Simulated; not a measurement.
# Au (Im-3m): equation of state

Aim: energy against volume of Au in PBE, for its equilibrium volume and stiffness.

Program: an electronic-structure code. These are calculated values, not measurements. Logs are shortened: lines on timing, memory, paths and dates and some standing lists are left out, and cuts for length are marked.

## 1. The structure

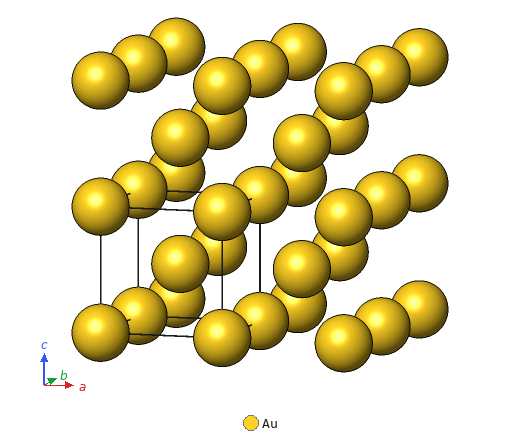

The structure, seen slightly off an axis (gold amber).

This isn't the form of Au at room conditions, which is fcc.

## 2. Equation of state, PBE

Potentials or basis: all-electron LAPW, scalar-relativistic.

No new run: the results of the series are fitted here.

Results:

```
Equilibrium volume                      : 18.08 Å³/atom
Bulk modulus                            : 134 GPa
Pressure derivative of the bulk modulus : 5.7
```

Energy against volume, from the lowest point:
| volume (Å³/atom) | energy (meV/atom) |
| --- | --- |
| 17.115 | 24.08 |
| 17.479 | 8.69 |
| 17.843 | 0.99 |
| 18.207 | 0.00 |
| 18.571 | 4.88 |
| 18.935 | 14.90 |
| 19.299 | 29.40 |

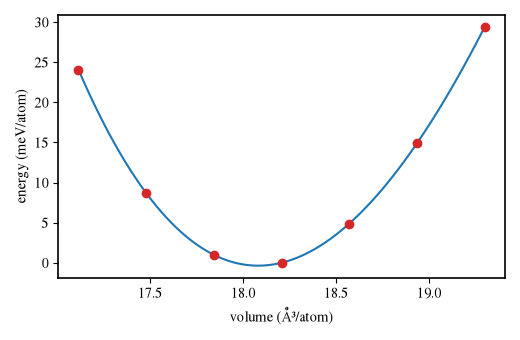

The points and the Birch-Murnaghan fit.

The PBE equation of state behind this took 55 s of wall time on one thread of Arm Neoverse V1. The host was shared, so the time is rough. The program was a development build.
